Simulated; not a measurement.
Consider ZnS.

The calculation's input:

```
crystal:
  lattice:
    - [3.806330618, 0.0, 0.0]
    - [-1.903165309, 3.2963790104, 0.0]
    - [0.0, 0.0, 24.91097672]
  atoms:
    - { symbol: Zn, position: [0.3333333333, 0.6666666667, 0.1248427] }
    - { symbol: Zn, position: [0.0, 0.0, 0.0002512] }
    - { symbol: Zn, position: [0.6666666667, 0.3333333333, 0.62480889] }
    - { symbol: Zn, position: [0.6666666667, 0.3333333333, 0.8752558] }
    - { symbol: Zn, position: [0.0, 0.0, 0.75001024] }
    - { symbol: Zn, position: [0.3333333333, 0.6666666667, 0.37527448] }
    - { symbol: Zn, position: [0.0, 0.0, 0.49995907] }
    - { symbol: Zn, position: [0.6666666667, 0.3333333333, 0.2499696] }
    - { symbol: S, position: [0.6666666667, 0.3333333333, 0.34388891] }
    - { symbol: S, position: [0.6666666667, 0.3333333333, 0.9690531] }
    - { symbol: S, position: [0.3333333333, 0.6666666667, 0.21848797] }
    - { symbol: S, position: [0.0, 0.0, 0.59353552] }
    - { symbol: S, position: [0.0, 0.0, 0.09379009] }
    - { symbol: S, position: [0.0, 0.0, 0.84379911] }
    - { symbol: S, position: [0.3333333333, 0.6666666667, 0.46887757] }
    - { symbol: S, position: [0.6666666667, 0.3333333333, 0.71859274] }
kpoints:
  mp_grid: { grid: [8, 8, 2] }
scf:
  occupations: { method: fermi_dirac, width: 0.01 }
hamiltonian:
  xc: r2scan
  pseudopotentials: { kind: paw }
output:
  forces: true
  stress: true
  populations: true
  efg:
    quadrupole_moments_barn: { Zn: 0.122, S: -0.0694 }
    contact_densities: true
  write_density: true
  write_potential: true
  elf: true
  volumetric_format: npy
relax:
  f_tol: 0.02
  max_steps: 60
```

Launched as:

```sh
dft run input.yaml --threads 4 --pin off --max-ram 8192MiB --backend cpu --events-out ev --progress --plain --runs-dir out
```

Below, planes, directions and counts refer to the conventional cell (a = 3.81 Å, b = 3.81 Å, c = 24.91 Å, α = 90.00°, β = 90.00°, γ = 120.00°).

The fields are those of the relaxed geometry.

Space group P3m1; a structure from a database of computed crystals, not necessarily the ambient phase.

Computed with DFT, r2SCAN, plane-wave PAW, default files, scalar-relativistic.

Predict the valence pseudo-density and electron localisation function between the atoms.

Answer. Zn–S (2.33 Å): ρ at the midpoint is about 0.51 e/Å³; the ELF peaks at about 0.90 in the valence shell of S, 0.9 Å from its nucleus, and is about 0.60 at the midpoint.

Does the calculation make it a metal, or give it a gap?

Answer. It is gapped, with a Kohn–Sham gap of 2.7 eV on the k-point mesh (the band edges may lie off the mesh, which would make the gap smaller).

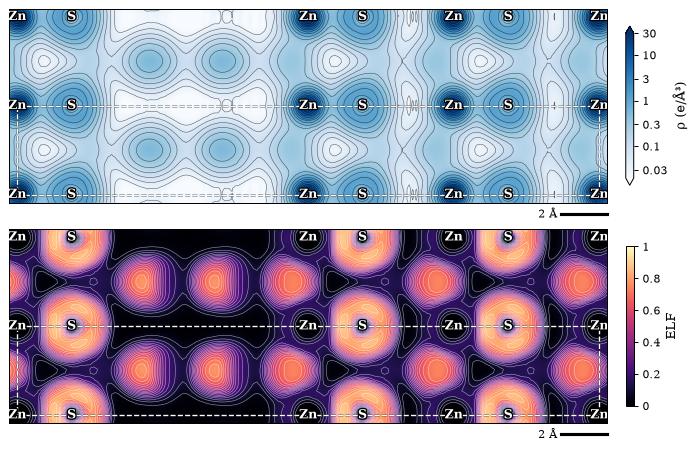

Computed valence pseudo-density and electron localisation function on the (11̄0) plane of the conventional cell, in this order. 

The density is the valence pseudo-density of a PAW calculation; it isn't the true density close to the nuclei.

Timing: the run behind this (16 atoms in its input) took 1.9 min (wall time) on 4 threads of Arm Neoverse V1, with a peak memory of 2.1 GiB. The host was shared with other jobs. The program was a development build.
